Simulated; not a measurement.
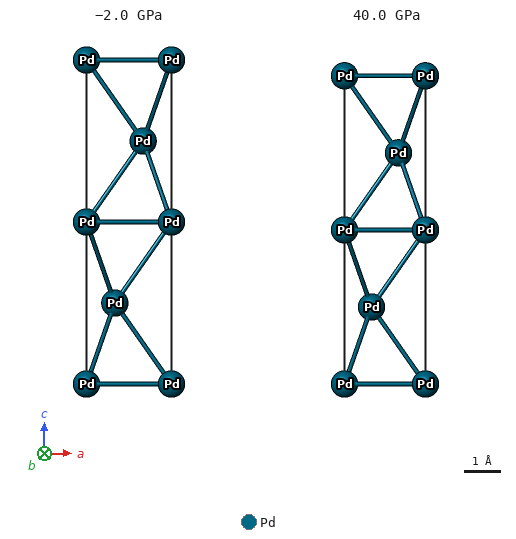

Solid Pd (set up in P6_3/mmc), relaxed (cell and atoms) at several target pressures. The picture shows the first and the last member. The picture is a ball-and-stick view of the cell of the calculation, seen along the b axis.

Computed with an electronic-structure code: DFT PBEsol, scalar-relativistic, plane waves, PAW. Settings: plane-wave cutoff 420 eV; k-point mesh 18 × 18 × 6; occupations gaussian; smearing width 0.1 eV; no spin polarisation; cell and atoms relaxed; force threshold 0.008 eV/Å.

```
pressure (GPa)  volume (Å³/atom)  a (Å)  c (Å)
          −2.0            14.730  2.742  9.052
           0.0            14.579  2.732  9.020
           2.0                 ?      ?      ?
           5.0            14.246  2.711  8.950
          10.0            13.955  2.693  8.887
          20.0            13.466  2.662  8.780
          40.0            12.719  2.612  8.611
```

Q: One row is withheld. What does the calculation give there?

A: Murnaghan's form V = V₀(1 + B′P/B₀)^(−1/B′), with V₀ = 14.579 Å³ from the row at zero pressure, fits the other rows with B₀ = 205 GPa and B′ = 4.99 (largest miss 0.004 Å³). At 2.0 GPa it gives 14.579 × (1 + 4.99 × 2.0/205)^(−1/4.99) = 14.441 Å³ per atom. The calculation gives 14.443 Å³/atom (a = 2.724 Å, c = 8.992 Å). The estimate is 0.002 Å³/atom too low. From the first member to the last: Pd–Pd 2.762 → 2.628 Å, Pd–Pd 2.742 → 2.612 Å.

The whole series:

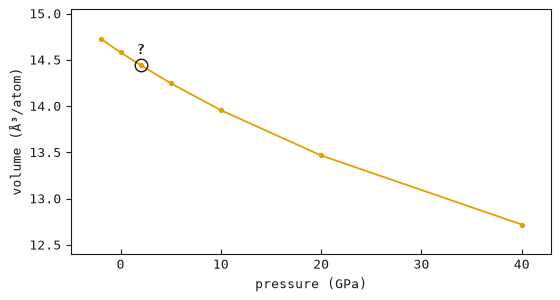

Time and hardware: 7 of the runs behind this (inputs of 4 atoms) took 27 s to 2.5 min of wall time each (median 31 s), on one thread of Intel Xeon 6975P-C (Granite Rapids). For example: PBEsol cell relaxation, 2.5 min. Launch command: `dft run input.yaml --threads 1 --pin off --max-ram 2560MiB --backend cpu --events-out ev --progress --plain --runs-dir out`. The hosts were shared with other jobs. The program was a development build.
